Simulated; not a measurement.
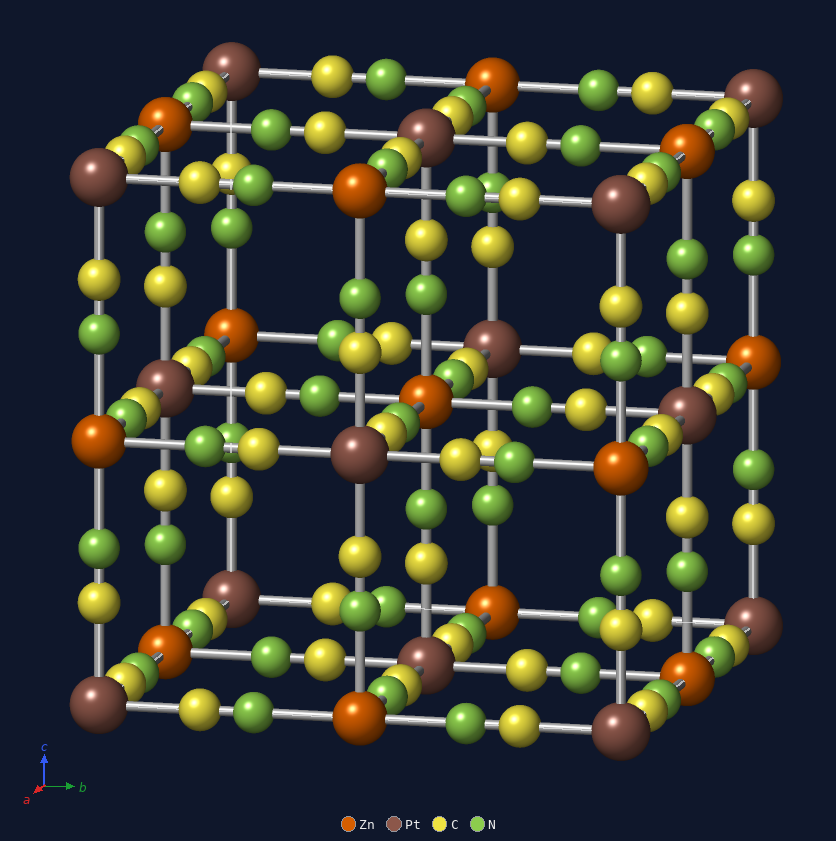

Crystal structure, ball-and-stick style, seen slightly off an axis. Thin lines show the conventional unit cell, with boundary atoms drawn in all their periodic places.

The box has a = 10.48 Å, b = 10.48 Å, c = 10.48 Å, α = 90.00°, β = 90.00°, γ = 90.00°.

Pairs joined by sticks: C–N up to 1.71 Å, C–Pt up to 2.55 Å, N–Zn up to 2.51 Å (cut-off distances).

The composition is ZnPtC6N6.

Which of the Bravais lattices applies?

Answer. Face-centred cubic.

What lies around Zn?

Answer. Six N in an octahedral arrangement at about 2.1 Å.

How many neighbours does N have, and of what kind?

Answer. One Zn and one C in a nearly linear arrangement (about 2.1 Å to Zn, 1.1 Å to C).

Does the bonding give isolated units, chains, sheets or a framework?

Answer. The bonds build a three-dimensional framework.

About the cell: it is a measured structure from the Crystallography Open Database, scaled to 98.6 % of the listed volume, and it is unrelaxed. The program was used for an electronic-structure calculation on it.

At this level of theory the cell isn't at rest (compressed, at 12 GPa and force components up to 11.0 eV/Å), so its distances can differ from those at equilibrium, the more so the softer the solid.

Timing: the run behind this (14 atoms in its input) needed 6.4 min of wall time on one thread (processor not recorded). The program was a development build.
